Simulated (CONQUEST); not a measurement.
**BP: 7 runs along one coordinate**

System: BP (P6₃mc, 8 atoms in the cell).
Method: Kohn-Sham DFT of a periodic cell, PBEsol, PseudoDojo NC PBEsol, no spin polarisation (CONQUEST 1.3).

The 7 runs differ only in the geometry, by an even scaling of the cell at fixed fractional positions. The structure derives from a Materials Project entry.

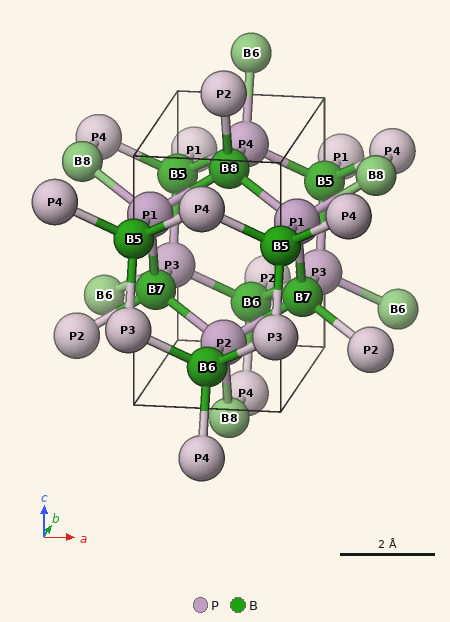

Figure 1. The structure of run 4 (ball-and-stick view of the cell of the calculation, seen slightly off an axis; neighbours outside the cell are drawn fainter; atoms are numbered from 1 in the order of the input).

### Input of run 4
```
IO.Title BP
IO.Coordinates coords.dat
IO.FractionalAtomicCoords T
IO.Iprint 2
IO.Iprint_init 1
General.NumberOfSpecies 2
General.PseudopotentialType hamann
AtomMove.TypeOfRun static
AtomMove.FullStress T
Grid.PointsAlongX 32
Grid.PointsAlongY 60
Grid.PointsAlongZ 60
DM.SolutionMethod diagon
Diag.MPMesh T
Diag.GammaCentred T
Diag.MPMeshX 8
Diag.MPMeshY 5
Diag.MPMeshZ 5
Diag.kT 0.00183747
minE.SCTolerance 1e-6
SC.MaxIters 100
IO.AtomChargeOutput T
%block ChemicalSpeciesLabel
1 30.970 P
2 10.810 B
%endblock
```

Command:
```bash
OMP_NUM_THREADS=1 Conquest
```

Lattice vectors (Å) and fractional positions of run 4:
```
   3.188316    0.000000    0.000000
   0.000000    5.290074    0.000000
   0.000000    0.000000    5.522325
P   0.000000  0.374593  0.666667
P   0.500000  0.374593  0.166667
P   0.000000  0.874593  0.333333
P   0.500000  0.874593  0.833333
B   0.000000  0.000407  0.666667
B   0.500000  0.000407  0.166667
B   0.000000  0.500407  0.333333
B   0.500000  0.500407  0.833333
```

Run 5 has the same physical settings and fractional positions; its lattice vectors (Å) are:
```
   3.209431    0.000000    0.000000
   0.000000    5.325108    0.000000
   0.000000    0.000000    5.558897
```

### Results, with one run withheld

```csv
run,volume per atom (Å³),"free energy per atom, from the lowest run given (meV)",pressure (GPa),gap on the mesh (eV)
1,10.944,29.41,12.84,0.64
2,11.177,13.87,8.58,0.73
3,11.410,4.27,4.71,0.82
4,11.643,0.00,1.25,0.90
5,11.876,?,?,?
6,12.108,5.49,−4.84,1.06
7,12.341,14.53,−7.52,1.14
```

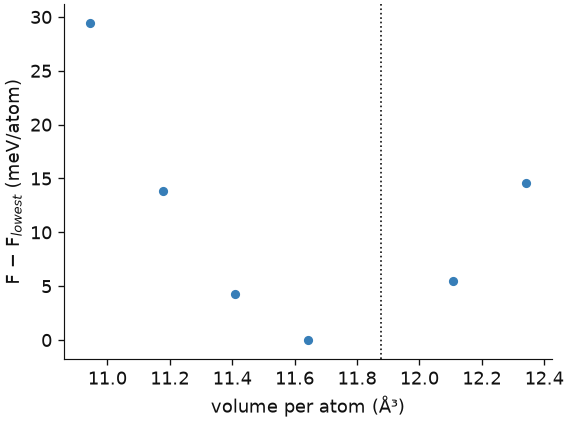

Figure 2. Free energy per atom of the runs given; the dotted line marks run 5.

What should run 5 give?

A cubic polynomial in V^(−2/3) (the Birch–Murnaghan form), fitted to the 6 runs given, misses them by at most 0.02 meV per atom. With x = V^(−2/3) − 0.19530 Å⁻², it reads F = 0.55527 + 1136.2 x + 3.5511e+05 x² − 2.3007e+05 x³ (meV per atom). At run 5 it gives 0.55 meV per atom, and the run itself gives 0.54. The slope of the fit gives a pressure −dF/dV of −1.96 GPa there, and the run prints −1.92 GPa. The fit has its minimum at 11.730 Å³ per atom, where V d²F/dV² gives 162 GPa. Cell shape and fractional positions are held, so this is the stiffness under even scaling; the relaxed bulk modulus wasn't computed. The gap on the mesh goes, without turning, from 0.64 eV in run 1 to 1.14 eV in run 7; run 5 has 0.98 eV. These are gaps of this functional on this mesh, which can miss the band edges; they aren't the measured gap.

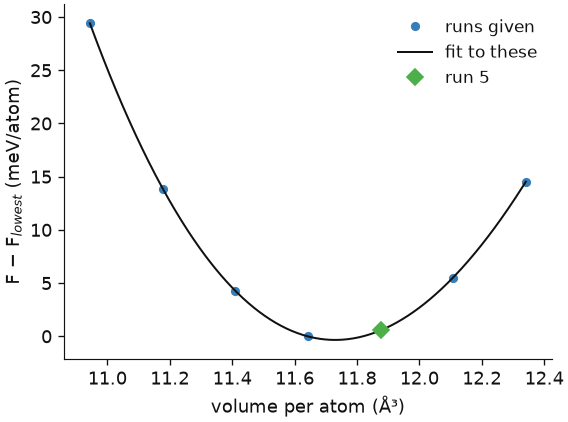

Figure 3. The fit and the withheld run.

### Some lines of the output (run 5)
```
[...]
          DFT Total Energy                 :       -39.440085789337260 Ha
          DFT Total Energy                 :       -39.516906138461181 Ha
          DFT Total Energy                 :       -39.518929951008190 Ha
          Free Energy (E-TS)               :       -39.519086173875898 Ha
          DFT Total Energy                 :       -39.519071831650365 Ha
          Free Energy (E-TS)               :       -39.519074548778285 Ha
          DFT Total Energy                 :       -39.519074368750694 Ha
          Free Energy (E-TS)               :       -39.519074467945259 Ha
          DFT Total Energy                 :       -39.519074427569123 Ha
          Free Energy (E-TS)               :       -39.519074460102509 Ha
          DFT Total Energy                 :       -39.519074432978584 Ha
      | Free Energy as E-TS      =       -39.519074460102509 Ha
      |* DFT total energy        =       -39.519074432978584 Ha
    force: Average pressure:     -1.91851520 GPa
```

Notes: With a small basis of atomic orbitals these values can differ much from converged plane-wave results.

Timing: 7 timed runs behind this (PBEsol equation of state) needed 2.1 to 2.3 min of wall time each (median 2.2 min), on one thread of Intel Xeon Platinum 8259CL (Skylake/Cascade Lake). The hosts were shared with other jobs, which can slow a run.
